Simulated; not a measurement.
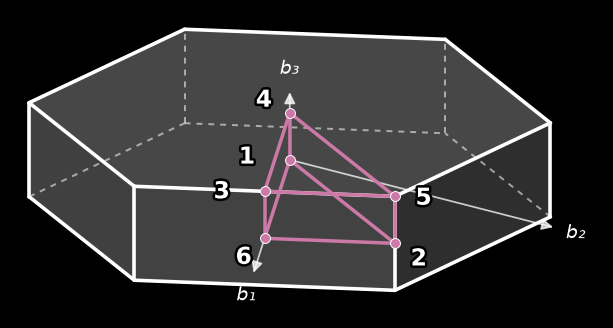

Crystal: Te2W, the end point of a relaxation with DFT, PBE-D3(BJ), plane waves, PAW. The first Brillouin zone of a primitive hexagonal lattice (hP; extended symbol hP2) is drawn with its special points numbered. All values are computed from the atomic coordinates in the standard setting (tolerance 0.002 Å).

a = 3.500 Å, b = 3.500 Å, c = 13.743 Å, α = 90.00°, β = 90.00°, γ = 120.00°.

Labels and path follow the convention of Hinuma et al. (2017), as computed by seekpath; the arrows show the directions of the reciprocal primitive vectors b₁, b₂, b₃, in which coordinates are given.

Question: Which special point is each number?

Answer:
```json
{"no.": "1", "label": "Γ", "coordinates": "(0, 0, 0)"}
{"no.": "2", "label": "K", "coordinates": "(1/3, 1/3, 0)"}
{"no.": "3", "label": "L", "coordinates": "(1/2, 0, 1/2)"}
{"no.": "4", "label": "A", "coordinates": "(0, 0, 1/2)"}
{"no.": "5", "label": "H", "coordinates": "(1/3, 1/3, 1/2)"}
{"no.": "6", "label": "M", "coordinates": "(1/2, 0, 0)"}
```

The PBE-D3(BJ) relaxation behind this (6 atoms in its input) took 47 s (wall time) on 2 threads of AMD EPYC 7R13 (Zen 3), with a peak memory of 0.75 GiB. The host was shared with other jobs. The program was a development build.
